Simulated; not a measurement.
**Run report: SnO2, single-point calculation (part 2 of 2)**

Continued. System: SnO2 (slab, 24 atoms in the cell). Method: DFT PBEsol, scalar-relativistic, plane waves, PAW, no spin polarisation; cutoff 420 eV, 8×4×1 k-mesh, Gaussian smearing of 0.05 eV. The structure derives from an entry of the Crystallography Open Database. It belongs to a series of runs on one base structure; here: (1 1 0) slab cut from the bulk.

Geometry of the input (Å; fractional positions):
```
3.2121  0.0000  0.0000
0.0000  6.7443  0.0000
0.0000  0.0000  27.1821
Sn 0.0000  0.5000  0.2759
Sn 0.5000  0.0000  0.2759
O  0.5000  0.3063  0.2759
O  0.5000  0.6937  0.2759
O  0.0000  0.0000  0.3240
O  0.0000  0.5000  0.3519
Sn 0.0000  0.0000  0.4000
Sn 0.5000  0.5000  0.4000
O  0.5000  0.8063  0.4000
O  0.5000  0.1937  0.4000
O  0.0000  0.5000  0.4480
O  0.0000  0.0000  0.4760
Sn 0.0000  0.5000  0.5240
Sn 0.5000  0.0000  0.5240
O  0.5000  0.3063  0.5240
O  0.5000  0.6937  0.5240
O  0.0000  0.0000  0.5721
O  0.0000  0.5000  0.6000
Sn 0.0000  0.0000  0.6481
Sn 0.5000  0.5000  0.6481
O  0.5000  0.8063  0.6481
O  0.5000  0.1937  0.6481
O  0.0000  0.5000  0.6962
O  0.0000  0.0000  0.7241
```

### Output, continued
```
--- Stress (GPa, compression-positive) ---
        0.441675      -0.000000       0.000000
       -0.000000       2.606246       0.000000
        0.000000       0.000000       0.027390
  P = ⅓ Tr σ = 1.0251 GPa (10.251 kbar)
--- Band table (eV; the first three rows and the last of 15) ---
  k-point 0: bands = ["-21.5735", "-20.8462", "-20.8348", "-20.7573", "-20.6864", "-20.6436", "-20.5611", "-20.2155", "-19.9700", "-19.9332", "-19.8911", "-19.8171", "-19.8052", "-19.7682", "-19.7644", "-19.7584", "-19.7469", "-19.6135", "-19.5651", "-19.5329", "-19.5228", "-19.5198", "-19.1105", "-19.0676", "-19.0638", "-19.0295", "-19.0176", "-18.9087", "-18.8344", "-18.8330", "-18.7839", "-18.6883", "-18.5992", "-18.2832", "-18.2675", "-18.0868", "-18.0477", "-18.0220", "-18.0169", "-17.9263", "-17.8988", "-17.8373", "-17.8273", "-17.2074", "-17.1259", "-16.7734", "-16.5693", "-16.3933", "-16.0533", "-15.8817", "-15.7033", "-15.4344", "-15.2243", "-14.5009", "-14.2222", "-13.3859", "-8.1553", "-6.9973", "-6.0391", "-5.3365", "-4.7763", "-4.4442", "-4.4072", "-4.1394", "-4.0107", "-3.7905", "-3.5365", "-3.3177", "-3.0654", "-2.9292", "-2.7395", "-2.6216", "-2.5607", "-2.3062", "-2.2444", "-2.0736", "-2.0241", "-1.9859", "-1.8034", "-1.7431", "-1.6277", "-1.6094", "-1.2773", "-1.2317", "-1.0772", "-1.0485", "-0.9782", "-0.9700", "-0.7341", "-0.4719", "-0.3264", "-0.2762", "-0.2655", "-0.2499", "-0.1956", "-0.0545", "0.3025", "0.4522", "0.5626", "0.5849", "0.9185", "0.9951", "1.4511", "1.4904", "1.5865", "1.6804", "2.5403", "3.9132", "4.4479", "4.6763", "5.0275", "5.3456", "5.6560", "6.1489", "6.3642", "6.7205", "6.8562", "7.1725", "7.6917", "7.6977", "7.8568", "7.8657", "8.5491", "8.5611", "8.6731", "9.3308", "9.4111", "9.7722"]
  k-point 1: bands = ["-21.5384", "-20.8453", "-20.8337", "-20.7573", "-20.6864", "-20.6194", "-20.5564", "-20.2735", "-19.9740", "-19.8911", "-19.8812", "-19.8184", "-19.8056", "-19.7761", "-19.7644", "-19.7538", "-19.7421", "-19.6086", "-19.5718", "-19.5703", "-19.5381", "-19.5198", "-19.0831", "-19.0676", "-19.0588", "-19.0138", "-19.0118", "-18.9058", "-18.8391", "-18.8378", "-18.7839", "-18.6584", "-18.6442", "-18.2831", "-18.2651", "-18.1156", "-18.0859", "-18.0529", "-18.0215", "-18.0174", "-17.9003", "-17.8300", "-17.7652", "-17.3039", "-17.1359", "-16.8204", "-16.5691", "-16.3973", "-16.0579", "-15.8847", "-15.6385", "-15.3095", "-15.1070", "-14.5215", "-14.0784", "-13.4516", "-7.9292", "-6.8138", "-6.1422", "-5.8798", "-5.2984", "-4.7243", "-4.5626", "-4.0643", "-3.9491", "-3.5776", "-3.4794", "-3.2231", "-2.9460", "-2.8331", "-2.7873", "-2.6049", "-2.4729", "-2.3858", "-2.1765", "-2.0800", "-1.9791", "-1.8969", "-1.8444", "-1.7926", "-1.6107", "-1.5886", "-1.3373", "-1.2099", "-1.0683", "-1.0457", "-0.9608", "-0.8608", "-0.7938", "-0.4490", "-0.3963", "-0.3391", "-0.2804", "-0.2353", "0.0227", "0.0427", "0.3056", "0.3325", "0.4786", "0.8803", "0.9130", "1.0150", "1.3593", "1.4248", "1.4535", "1.5869", "2.9864", "4.2065", "4.6005", "4.8398", "5.0292", "5.5205", "5.5830", "5.9424", "6.3327", "6.6638", "6.8906", "6.9562", "7.1528", "7.6654", "7.7403", "7.9263", "8.3792", "8.5233", "8.7117", "9.2467", "9.6559", "9.8990"]
  k-point 2: bands = ["-21.4998", "-20.8443", "-20.8326", "-20.7574", "-20.6864", "-20.6428", "-20.4438", "-20.3976", "-19.9770", "-19.8911", "-19.8197", "-19.8159", "-19.8060", "-19.7865", "-19.7644", "-19.7369", "-19.6932", "-19.6874", "-19.6017", "-19.5777", "-19.5435", "-19.5198", "-19.0888", "-19.0676", "-19.0447", "-19.0057", "-18.9445", "-18.9025", "-18.8455", "-18.8413", "-18.7839", "-18.7411", "-18.5677", "-18.3043", "-18.2829", "-18.2627", "-18.0850", "-18.0583", "-18.0208", "-18.0181", "-17.9017", "-17.8327", "-17.6339", "-17.5316", "-16.9971", "-16.9865", "-16.5410", "-16.4443", "-16.0286", "-15.8719", "-15.4445", "-15.4144", "-14.8494", "-14.6241", "-13.8596", "-13.5797", "-7.3610", "-7.0914", "-6.2260", "-6.2139", "-5.4093", "-5.3784", "-4.4298", "-4.1375", "-3.9730", "-3.6672", "-3.3380", "-3.1030", "-2.9223", "-2.8066", "-2.6132", "-2.5892", "-2.4900", "-2.2840", "-2.1865", "-2.1169", "-2.0367", "-1.8813", "-1.8353", "-1.6572", "-1.5492", "-1.5277", "-1.3972", "-1.3222", "-1.1945", "-1.0539", "-0.8737", "-0.8732", "-0.6962", "-0.6350", "-0.3761", "-0.3463", "-0.3211", "-0.1995", "0.1332", "0.3446", "0.3560", "0.3713", "0.5553", "0.9392", "0.9559", "1.0001", "1.0344", "1.2759", "1.3820", "1.5874", "3.8540", "3.9937", "4.8370", "4.9879", "5.3173", "5.3428", "5.5597", "6.0903", "6.2700", "6.2901", "6.5301", "7.0257", "7.1395", "7.6621", "7.6918", "7.7582", "7.8895", "8.4894", "8.7473", "9.0904", "10.0210", "10.2564"]
  k-point 14: bands = ["-21.7192", "-21.0551", "-20.7819", "-20.7400", "-20.6865", "-20.6172", "-20.5543", "-20.4758", "-20.1483", "-20.0384", "-19.9640", "-19.9079", "-19.7915", "-19.7732", "-19.7555", "-19.7088", "-19.6349", "-19.6231", "-19.5769", "-19.5595", "-19.5381", "-19.5054", "-19.3282", "-19.2104", "-19.0660", "-18.9496", "-18.8992", "-18.8671", "-18.8412", "-18.8229", "-18.7826", "-18.7151", "-18.5138", "-18.2766", "-18.1279", "-18.1170", "-18.0662", "-18.0438", "-17.9220", "-17.8821", "-17.7848", "-17.1184", "-17.0084", "-16.4909", "-16.3978", "-16.2174", "-16.1178", "-15.7777", "-15.3924", "-15.1466", "-15.0834", "-14.5264", "-14.3638", "-13.7859", "-13.6936", "-13.1512", "-7.9097", "-7.1327", "-6.7893", "-6.6628", "-6.3577", "-6.0508", "-6.0291", "-5.6887", "-5.4753", "-5.1250", "-5.0235", "-4.7384", "-4.5591", "-4.1902", "-4.0402", "-3.8937", "-3.7192", "-3.5591", "-3.3717", "-3.1297", "-2.9773", "-2.4926", "-2.3918", "-2.3141", "-2.2817", "-1.8955", "-1.5772", "-1.4539", "-1.2019", "-1.0472", "-0.9121", "-0.9109", "-0.7846", "-0.6628", "-0.4866", "-0.3440", "-0.2325", "-0.1155", "-0.0870", "0.0123", "0.0655", "0.5094", "0.8411", "0.8475", "1.0599", "1.1538", "1.2598", "1.3946", "2.2960", "2.4535", "3.3098", "6.0855", "6.0949", "6.1575", "6.6610", "6.8771", "6.9266", "7.4757", "7.7854", "7.9734", "8.1356", "8.3656", "8.7440", "9.0102", "9.0525", "9.3410", "9.5329", "9.7192", "9.7240", "9.8127", "10.0089", "10.4734"]
```

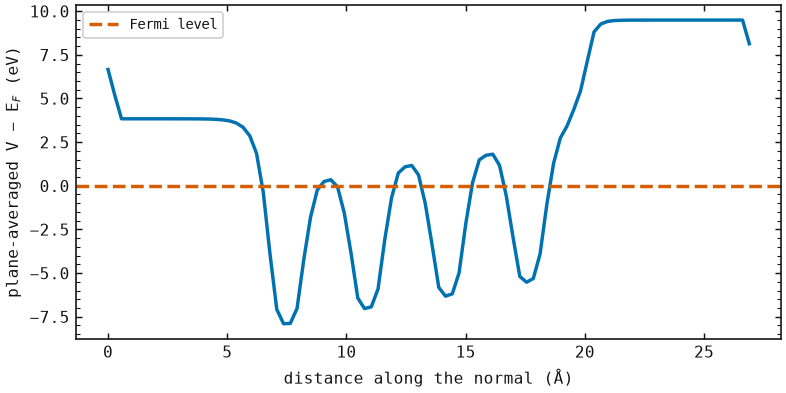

**Figure 1.** Plane average of the electrostatic potential energy of an electron across the cell, from the Fermi level. The vacuum level lies 9.49 eV above the Fermi level on the upper side and 3.84 eV on the lower.

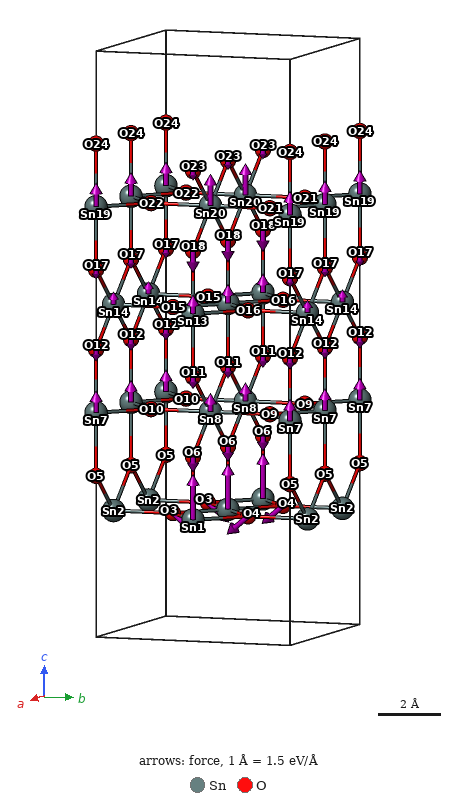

**Figure 2.** Forces on the atoms as pink arrows (ball-and-stick view of the 2 × 1 repeat of the cell, with the vacuum cut short, seen slightly off an axis; atoms are numbered from 1 in the order of the input); the smallest are left out. The largest act on Sn1 (2.26 eV/Å); Sn20 (1.58 eV/Å); O3, O4 (1.47 eV/Å); Sn19 (1.20 eV/Å), among others. The geometry is not a stationary point of this energy.

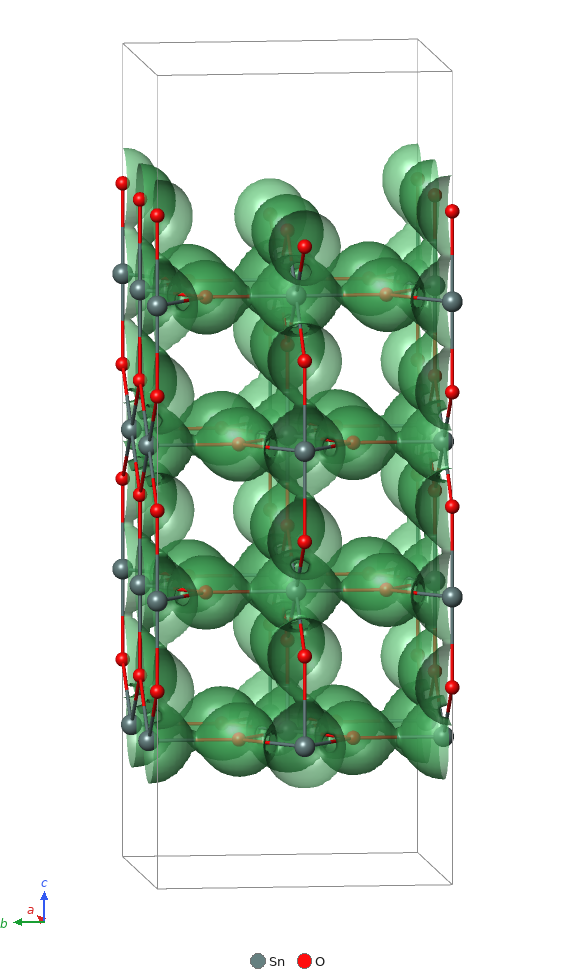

**Figure 3.** Isosurface of the valence pseudo-density at 0.6 e/Å³ (green), seen at an oblique angle. Sticks mark near contacts. At this value the density is joined into sheets; it holds about 80 % of the electrons treated as valence (semicore included). On the grid the lowest density along these lines, outside the cores, is 0.7 e/Å³ (Sn–O, 2.07 Å). The plotted fields are those of the smooth pseudo-waves, so they aren't physical inside the PAW spheres.

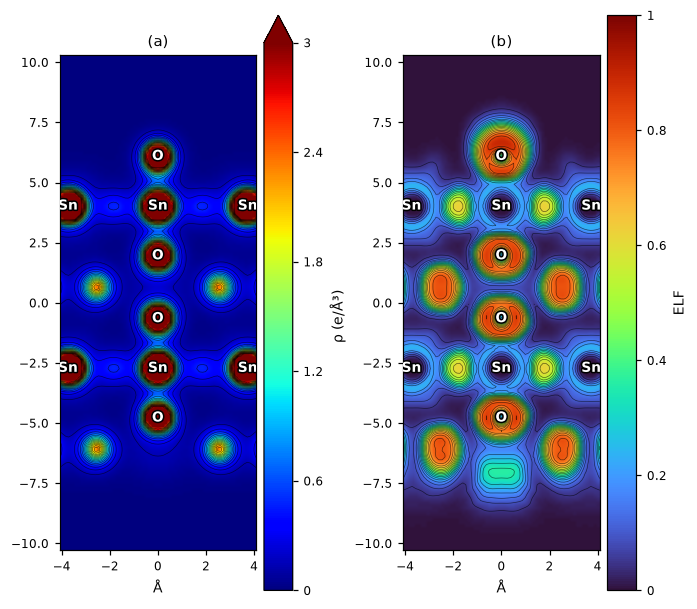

**Figure 4.** (a) valence electron density; (b) electron localisation function on the (110) plane of the calculation cell, a cut from vacuum to vacuum. Atoms in the plane: O and Sn. Sn–O (2.07 Å): the density is about 0.7 e/Å³ at the midpoint; the ELF is about 0.30 at the midpoint; no shared pair; the contact is polar. The density dies away to nearly zero in the vacuum.

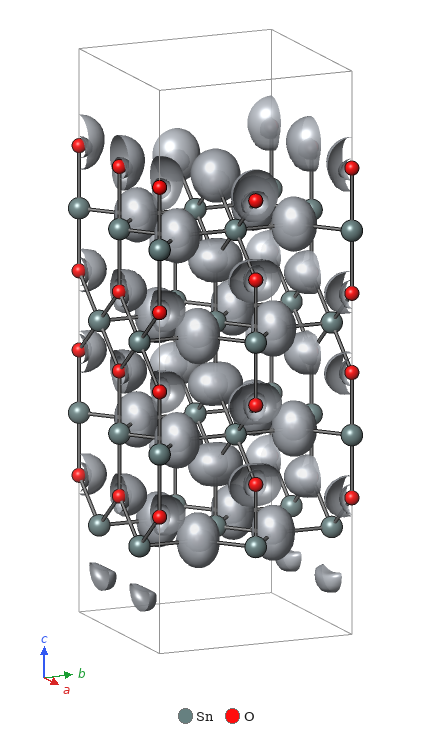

**Figure 5.** Isosurface of the ELF at 0.75 (grey), seen slightly off an axis. Core shells and regions of very low density are left out. Sticks mark near contacts. Values along some short contacts: Sn–O (2.07 Å): the ELF is about 0.30 at the midpoint; a polar contact without a shared pair, in a metal.

### Results in brief

| quantity | value |
| --- | --- |
| outcome | converged |
| electrons treated | 208 |
| free energy | −56563.3775 eV |
| work function, top face | 9.49 eV |
| work function, bottom face | 3.84 eV |
| Fermi energy | 1.429 eV |
| gap on the k-point mesh | none (metallic) |
| work function (upper face) | 9.49 eV |
| largest force (length of the vector) | 2.264 eV/Å |
| hardware | 2 threads of Arm Neoverse V1, 24 GiB of memory available, shared host |
| wall time | 2.4 min (CPU time 4.9 min) |
| peak memory | 1.5 GiB |

The program warns: the exchange-correlation potential is rough where the density is thin.
